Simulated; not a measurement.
# Calculations on Al16SbN14

**1. Relaxation**

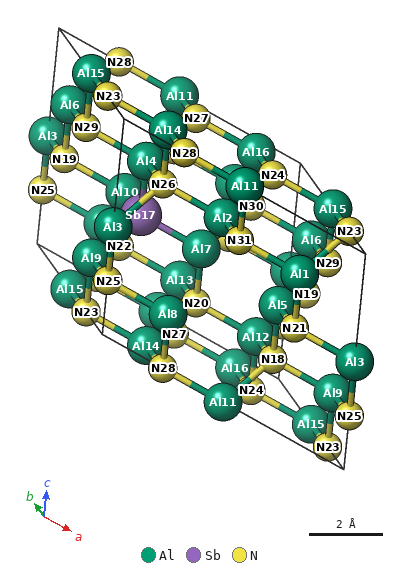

This is the input geometry for a relaxation of a defect cell of composition Al₁₆SbN₁₄. A ball-and-stick model of the cell of the calculation (origin shifted), seen slightly off an axis.

Case: Sb after trading places with the vacancy, charge +0, atoms relaxed.

The calculation used DFT PBE, scalar-relativistic, plane waves, PAW.

The input:
```yaml
crystal:
  lattice:
    - [-4.4031742052, 4.4031742052, -4.4031742052]
    - [4.4031742052, 4.4031742052, 4.4031742052]
    - [4.4031742052, -4.4031742052, -4.4031742052]
  atoms:
    - { symbol: Al, position: [0.5, 0.5, 0.0] }
    - { symbol: Al, position: [0.25, 0.75, 0.0] }
    - { symbol: Al, position: [0.75, 0.5, 0.75] }
    - { symbol: Al, position: [0.0, 0.0, 0.0] }
    - { symbol: Al, position: [0.5, 0.75, 0.75] }
    - { symbol: Al, position: [0.75, 0.25, 0.0] }
    - { symbol: Al, position: [0.25, 0.0, 0.75] }
    - { symbol: Al, position: [0.0, 0.5, 0.5] }
    - { symbol: Al, position: [0.75, 0.75, 0.5] }
    - { symbol: Al, position: [0.0, 0.25, 0.75] }
    - { symbol: Al, position: [0.25, 0.5, 0.25] }
    - { symbol: Al, position: [0.5, 0.0, 0.5] }
    - { symbol: Al, position: [0.25, 0.25, 0.5] }
    - { symbol: Al, position: [0.0, 0.75, 0.25] }
    - { symbol: Al, position: [0.75, 0.0, 0.25] }
    - { symbol: Al, position: [0.5, 0.25, 0.25] }
    - { symbol: Sb, position: [0.0, 1.0, 0.75] }
    - { symbol: "N", position: [0.5, 0.75, 0.5] }
    - { symbol: "N", position: [0.75, 0.25, 0.75] }
    - { symbol: "N", position: [0.25, 0.0, 0.5] }
    - { symbol: "N", position: [0.5, 0.5, 0.75] }
    - { symbol: "N", position: [0.0, 0.25, 0.5] }
    - { symbol: "N", position: [0.75, 0.75, 0.25] }
    - { symbol: "N", position: [0.5, 0.0, 0.25] }
    - { symbol: "N", position: [0.75, 0.5, 0.5] }
    - { symbol: "N", position: [0.0, 0.75, 0.0] }
    - { symbol: "N", position: [0.25, 0.25, 0.25] }
    - { symbol: "N", position: [0.0, 0.5, 0.25] }
    - { symbol: "N", position: [0.75, 0.0, 0.0] }
    - { symbol: "N", position: [0.5, 0.25, 0.0] }
    - { symbol: "N", position: [0.25, 0.5, 0.0] }
basis:
  ecutwfc: 420
  xc_grid: 2
kpoints:
  mp_grid: { grid: [2, 2, 2], shift: [0.5, 0.5, 0.5] }
hamiltonian:
  xc: pbe
scf:
  occupations: { method: gaussian, width: 0.02 }
output:
  forces: true
  stress: false
  eigenvalues: true
relax:
  adjacent_minimum: "off"
  f_tol: 0.02
  max_steps: 60
```

Command:
```bash
dft run input.yaml --threads 4 --pin off --max-ram 8192MiB --backend cpu --events-out ev --progress --plain --runs-dir out
```

What does the optimiser find from here?

The atom that moves furthest is Al7 (0.64 Å along +a). Largest moves by element: Al 0.64 Å, Sb 0.20 Å, N 0.18 Å. The cell doesn't change. Some distances before and after: Al10–Sb17 1.907 → 2.444 Å, Al4–Sb17 1.907 → 2.382 Å, Al4–N29 1.907 → 1.854 Å, Al11–N18 1.907 → 1.862 Å. Bond angles that change, for instance: Al6–N30–Al7 109.5° → 92.0°, Sb17–Al7–N20 109.5° → 94.4°, Al8–N22–Al10 109.5° → 95.5°. The energy falls by 14.780 eV per cell of the calculation in 6 geometry steps. Largest force component: 11 eV/Å at the start, 0.015 eV/Å at the end.

Step by step:

```json
{"step": "0", "E − E(0), meV/atom": "0.00", "largest force component, eV/Å": "10.8613"}
{"step": "1", "E − E(0), meV/atom": "-321.61", "largest force component, eV/Å": "4.7658"}
{"step": "2", "E − E(0), meV/atom": "-441.86", "largest force component, eV/Å": "1.9337"}
{"step": "3", "E − E(0), meV/atom": "-470.62", "largest force component, eV/Å": "0.6982"}
{"step": "4", "E − E(0), meV/atom": "-476.27", "largest force component, eV/Å": "0.1810"}
{"step": "5", "E − E(0), meV/atom": "-476.71", "largest force component, eV/Å": "0.0690"}
{"step": "6", "E − E(0), meV/atom": "-476.77", "largest force component, eV/Å": "0.0148"}
```

After the run, drawn alike:

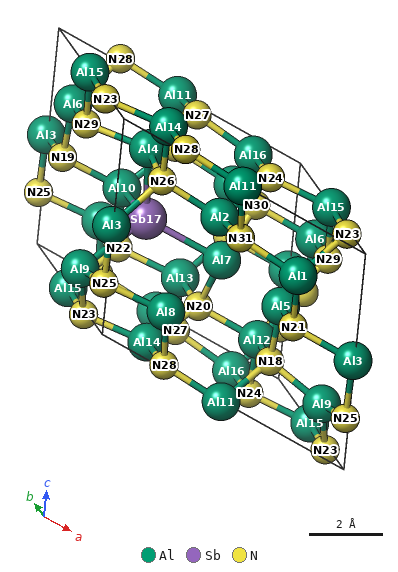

Limits of the set-up: the cell has an odd number of electrons but was run without spin polarisation; the k-point mesh is coarse for a cell with partly filled bands; the periodic images lie only 7.6 Å apart, so the values are limited by the cell's size.

**2. Relaxation**

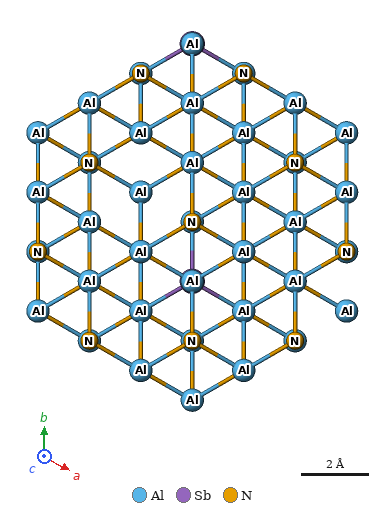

Starting structure of a defect cell of composition Al16SbN14. Style: ball-and-stick. Shown: the atoms within 5.8 Å of the atom that moves most (axes of the cell of the calculation (origin shifted)), along the c axis.

Case: Sb on a N site beside a N vacancy, charge +0, atoms relaxed.

These are results of DFT PBE, scalar-relativistic, plane waves, PAW, not measurements.

Input
```yaml
crystal:
  lattice:
    - [-4.4031742052, 4.4031742052, -4.4031742052]
    - [4.4031742052, 4.4031742052, 4.4031742052]
    - [4.4031742052, -4.4031742052, -4.4031742052]
  atoms:
    - { symbol: Al, position: [0.5, 0.5, 0.0] }
    - { symbol: Al, position: [0.25, 0.75, 0.0] }
    - { symbol: Al, position: [0.75, 0.5, 0.75] }
    - { symbol: Al, position: [0.0, 0.0, 0.0] }
    - { symbol: Al, position: [0.5, 0.75, 0.75] }
    - { symbol: Al, position: [0.75, 0.25, 0.0] }
    - { symbol: Al, position: [0.25, 0.0, 0.75] }
    - { symbol: Al, position: [0.0, 0.5, 0.5] }
    - { symbol: Al, position: [0.75, 0.75, 0.5] }
    - { symbol: Al, position: [0.0, 0.25, 0.75] }
    - { symbol: Al, position: [0.25, 0.5, 0.25] }
    - { symbol: Al, position: [0.5, 0.0, 0.5] }
    - { symbol: Al, position: [0.25, 0.25, 0.5] }
    - { symbol: Al, position: [0.0, 0.75, 0.25] }
    - { symbol: Al, position: [0.75, 0.0, 0.25] }
    - { symbol: Al, position: [0.5, 0.25, 0.25] }
    - { symbol: Sb, position: [0.25, 0.75, 0.75], spin: 1.0 }
    - { symbol: "N", position: [0.5, 0.75, 0.5] }
    - { symbol: "N", position: [0.75, 0.25, 0.75] }
    - { symbol: "N", position: [0.25, 0.0, 0.5] }
    - { symbol: "N", position: [0.5, 0.5, 0.75] }
    - { symbol: "N", position: [0.0, 0.25, 0.5] }
    - { symbol: "N", position: [0.75, 0.75, 0.25] }
    - { symbol: "N", position: [0.5, 0.0, 0.25] }
    - { symbol: "N", position: [0.75, 0.5, 0.5] }
    - { symbol: "N", position: [0.0, 0.75, 0.0] }
    - { symbol: "N", position: [0.25, 0.25, 0.25] }
    - { symbol: "N", position: [0.0, 0.5, 0.25] }
    - { symbol: "N", position: [0.75, 0.0, 0.0] }
    - { symbol: "N", position: [0.5, 0.25, 0.0] }
    - { symbol: "N", position: [0.25, 0.5, 0.0] }
basis:
  ecutwfc: 420
  xc_grid: 2
kpoints:
  mp_grid: { grid: [2, 2, 2], shift: [0.5, 0.5, 0.5] }
hamiltonian:
  xc: pbe
scf:
  occupations: { method: gaussian, width: 0.02 }
output:
  forces: true
  stress: false
  eigenvalues: true
  populations: true
magnetization:
  spin_polarized: true
relax:
  adjacent_minimum: "off"
  f_tol: 0.02
  max_steps: 60
```

Launched with:
```bash
dft run input.yaml --threads 4 --pin off --max-ram 8192MiB --backend cpu --events-out ev --progress --plain --runs-dir out
```

> Where does the relaxation end?

The energy falls by 14.773 eV per cell of the calculation in 6 geometry steps. The largest force component goes from 11 to 0.014 eV/Å. The atom that moves furthest is Al7 (0.64 Å along +b). By element the largest moves are Al 0.64 Å, Sb 0.19 Å, N 0.18 Å. The cell doesn't change. Some distances before and after: Al5–Sb17 1.907 → 2.444 Å, Al2–Sb17 1.907 → 2.382 Å, Al2–N31 1.907 → 1.854 Å, Al11–N31 1.907 → 1.862 Å. Among the angles between lasting bonds that change: Al1–N30–Al7 109.5° → 92.0°, Sb17–Al7–N20 109.5° → 94.4°, Al5–N18–Al9 109.5° → 95.5°. The program noted that the starting moments weren't kept. Cost: 56 s on 4 threads of AMD EPYC 7B13 (Zen 3), with other jobs on the host, peak memory 1.1 GiB.

After the run, drawn alike:

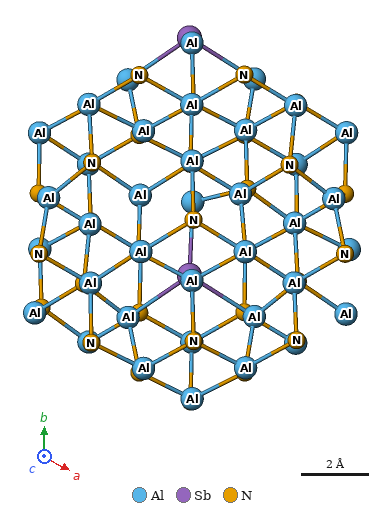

Limits of the set-up: the k-point mesh is coarse for a cell with partly filled bands; the periodic images lie only 7.6 Å apart, so the values are limited by the cell's size.

**3. Path**

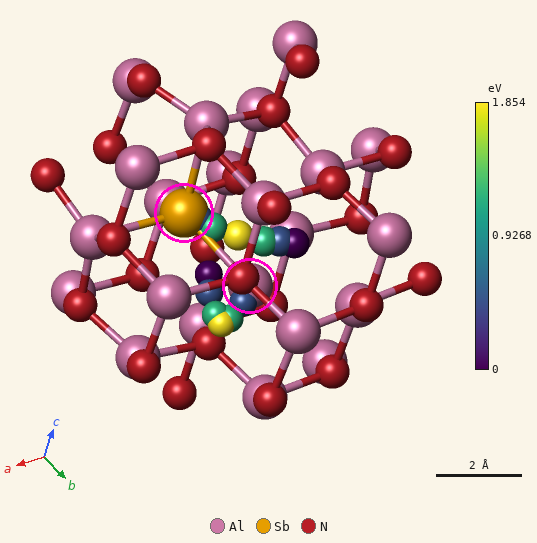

A search for the minimum-energy path of a defect cell of composition Al$_{16}$SbN$_{14}$ (31 atoms in the cell) by the nudged elastic band. Images are numbered from 0 (start) to 6 (end). The start is drawn whole; smaller spheres mark the moving atoms (Al, Sb) in the later images, joined by lines and coloured by the energy of the image relative to the start. Style: ball-and-stick. Shown: the atoms within 5.0 Å of the middle of the path, from a free direction. The atoms that move most are ringed. Bonds to atoms that aren't drawn are left out.

The calculation used DFT PBE, scalar-relativistic, plane waves, PAW. Settings: plane-wave cutoff 420 eV; k-point mesh 2 × 2 × 2; Gaussian smearing 0.02 eV; 5 movable images; climbing image.

Q: What moves, how far, and at what cost in energy?

A: The Sb atom travels furthest, 2.73 Å from end to end, along [−1 1 0], on a path that bends up to 0.20 Å away from the straight line. At the highest image its nearest neighbour (Al) is 2.48 Å away, against 2.38 Å at the start, and the surrounding atoms stand up to 1.22 Å off the mean of their end positions. The barrier is about 1.85 eV in both directions, with image 3 at the top; the ends have the same energy. The band converged in 11 iterations. The largest component of the band force went from 71 to 0.048 eV/Å. The climbing image converged on the top of the path. Its curvatures weren't checked.

Limits of the set-up: the cell has an odd number of electrons but was run without spin polarisation; the k-point mesh is coarse for a cell with partly filled bands; the periodic images lie only 7.6 Å apart, so the values are limited by the cell's size.
